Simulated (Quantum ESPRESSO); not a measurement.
# TiO: 7 runs along one coordinate

System: TiO (2 atoms in the cell).
Method: Kohn-Sham DFT of a periodic cell, r2SCAN, SG15 PBE 1.2, no spin polarisation (Quantum ESPRESSO 7.5).

The 7 runs differ only in the geometry, by an even scaling of the cell at fixed fractional positions. The structure derives from an entry of the Crystallography Open Database.

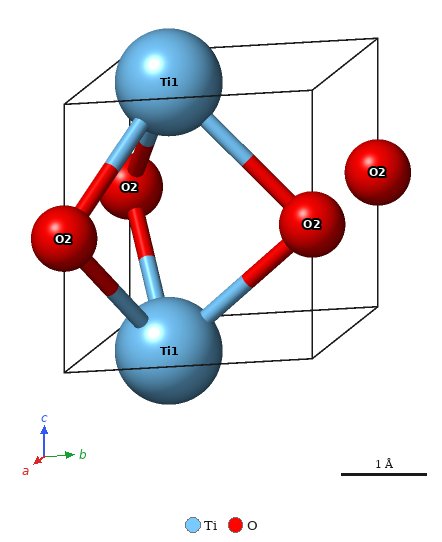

Figure 1. The structure of run 4 (ball-and-stick view of the cell of the calculation, seen slightly off an axis; atoms are numbered from 1 in the order of the input). An atom can appear more than once, as a periodic image.

## Input of run 4
```
&CONTROL
  calculation = 'scf'
  prefix = 'pwscf'
  outdir = './tmp'
  pseudo_dir = './pseudo'
  tstress = .true.
  disk_io = 'nowf'
/
&SYSTEM
  ibrav = 0
  nat = 2
  ntyp = 2
  ecutwfc = 88
  nbnd = 15
  input_dft = 'r2scan'
  occupations = 'smearing'
  smearing = 'fd'
  degauss = 0.00367493
  nosym = .true.
  nr1 = 36
  nr2 = 36
  nr3 = 48
/
&ELECTRONS
  conv_thr = 1d-08
  electron_maxstep = 120
  mixing_beta = 0.5
/
ATOMIC_SPECIES
Ti    47.8670 Ti_ONCV_PBE-1.2.upf
O     15.9990 O_ONCV_PBE-1.2.upf
CELL_PARAMETERS angstrom
   3.0310000000    0.0000000000    0.0000000000
  -1.5155000000    2.6249229989    0.0000000000
   0.0000000000    0.0000000000    3.2377000000
ATOMIC_POSITIONS crystal
Ti     0.6666666667    0.3333333333    0.0000000000
O      0.0000000000    0.0000000000    0.5000000000
K_POINTS automatic
8 8 6 0 0 0
```

Command:
```bash
OMP_NUM_THREADS=1 mpirun -n 2 pw.x -nk 2 -in pw.in > pw.out
```

Lattice vectors (Å) and fractional positions of run 4:
```
   3.031000    0.000000    0.000000
  -1.515500    2.624923    0.000000
   0.000000    0.000000    3.237700
Ti  0.666667  0.333333  0.000000
O   0.000000  0.000000  0.500000
```

Run 3 differs from it as follows:
```diff
-   3.0310000000    0.0000000000    0.0000000000
-  -1.5155000000    2.6249229989    0.0000000000
-   0.0000000000    0.0000000000    3.2377000000
+   3.0106571052    0.0000000000    0.0000000000
+  -1.5053285526    2.6073055352    0.0000000000
+   0.0000000000    0.0000000000    3.2159698151
```

## Results, with one run withheld

```tsv
run	volume per atom (Å³)	free energy per atom, from the lowest run given (meV)	pressure (GPa)	gap on the mesh (eV)
1	12.107	0.00	−36.21	0.17
2	12.365	59.38	−37.65	0.18
3	12.622	?	?	?
4	12.880	184.20	−39.88	0.20
5	13.137	249.00	−40.73	0.20
6	13.395	315.03	−41.42	0.21
7	13.653	382.06	−41.97	0.22
```

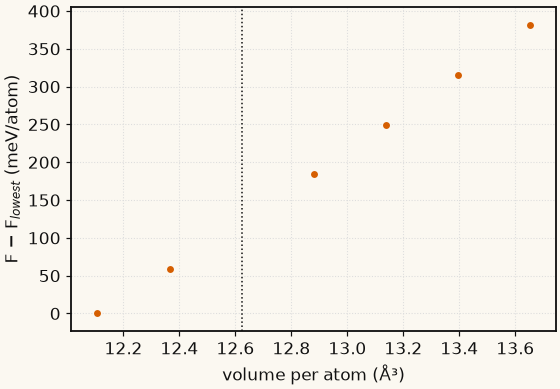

Figure 2. Free energy per atom of the runs given; the dotted line marks run 3.

Estimate the energy of run 3 from the others.

A cubic polynomial in V^(−2/3) (the Birch–Murnaghan form), fitted to the 6 runs given, misses them by at most 0.05 meV per atom. With x = V^(−2/3) − 0.18177 Å⁻², it reads F = 190.17 − 26584 x + 3.0585e+05 x² + 1.1131e+06 x³ (meV per atom). At run 3 it gives 120.76 meV per atom, and the run itself gives 120.89. The slope of the fit gives a pressure −dF/dV of −38.89 GPa there, and the run prints −38.87 GPa. The fit has no minimum inside this range. The gap on the mesh goes, without turning, from 0.17 eV in run 1 to 0.22 eV in run 7; run 3 has 0.19 eV. These are gaps of this functional on this mesh, which can miss the band edges; they aren't the measured gap.

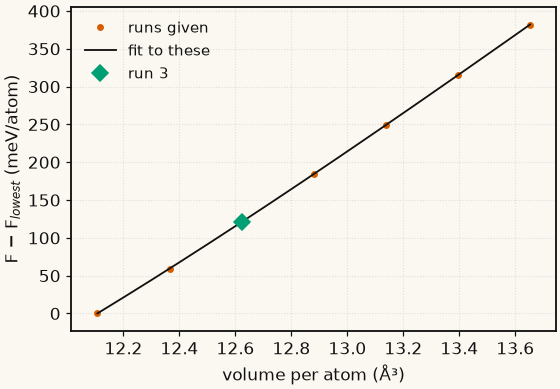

Figure 3. The fit and the withheld run.

## Some lines of the output (run 3)
```
[...]
     total energy              =    -147.29626714 Ry
     total energy              =    -147.46265134 Ry
     total energy              =    -147.51520068 Ry
     total energy              =    -147.52158307 Ry
     total energy              =    -147.52164110 Ry
     total energy              =    -147.52169134 Ry
     total energy              =    -147.52169240 Ry
     total energy              =    -147.52169260 Ry
     total energy              =    -147.52169262 Ry
     the Fermi energy is    12.3889 ev
!    total energy              =    -147.52169262 Ry
     The total energy is F=E-TS. E is the sum of the following terms:
     Computing stress (Cartesian axis) and pressure
          total   stress  (Ry/bohr**3)                   (kbar)     P=     -388.66
```

Notes: Further notes kept with the run: potentials made for another functional. Points of doubt noted for this run: potentials made for another functional.

Time and hardware: 7 timed runs behind this (r2SCAN single point; inputs of 2 atoms) needed 3.9 to 4.3 min of wall time each (median 4.1 min), on 2 MPI ranks of Intel Xeon Platinum 8259CL (Skylake/Cascade Lake). The hosts were shared, so the times are rough.
